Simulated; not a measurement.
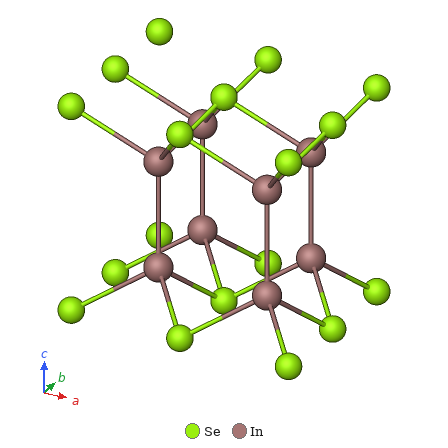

System: InSe (a slab or sheet, periodic in two directions). The picture shows the slab (repeated in the plane, vacuum cut away).

Starting cell:
```
CELL_PARAMETERS angstrom
4.02660 0.00000 0.00000
-2.01330 3.48710 0.00000
0.00000 0.00000 36.72120
ATOMIC_POSITIONS crystal
Se 0.00000 0.00000 0.42665
In 0.66667 0.33333 0.46194
In 0.66667 0.33333 0.53804
Se 0.00000 0.00000 0.57332
```

Method: a free-standing sheet under strain in its plane, atoms relaxed at each strain, energy counts from the given unstrained cell, the sheet is isolated along c, plane waves with PAW datasets, Γ-centred k mesh. Level: PBE with D3(BJ), no spin polarisation.

```json
{"setting": "wave cutoff", "value": "420 eV"}
{"setting": "k mesh", "value": "12×12×1"}
{"setting": "occupations", "value": "Gaussian"}
{"setting": "smearing width", "value": "0.02 eV"}
{"setting": "boundary", "value": "isolated"}
{"setting": "strain kind", "value": "along x"}
```

Predict the energy change against strain. The strain takes the values −2, 0, 2, 5 %.

The energy rises on both sides of the starting structure, which is therefore the lowest of these points. The energy change is 9.57 meV/cell at strain −2 % and 52.22 meV/cell at 5 %; the lowest computed point is at strain 0 % (0.00 meV/cell), and no other minimum shows among the points.

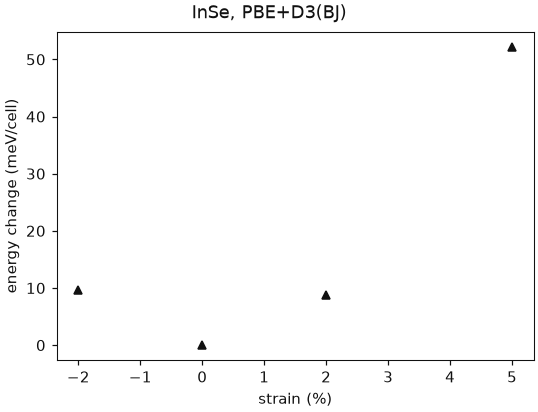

Keep in mind: structure snapped to symmetry; xc potential rough in thin density.

Wall-clock times with 4 atoms in the input: PBE+D3(BJ) cell relaxation, 66 s; PBE+D3(BJ) relaxation (3 runs), 1.9 to 2.1 min each. They ran on 2 threads of Intel Xeon 6975P-C (Granite Rapids). Launch command: `dft run input.yaml --threads 2 --pin off --max-ram 5120MiB --backend cpu --events-out ev --progress --plain --runs-dir out`. The times give a sense of scale, and aren't a controlled comparison. The hosts were shared with other jobs. The program was a development build.
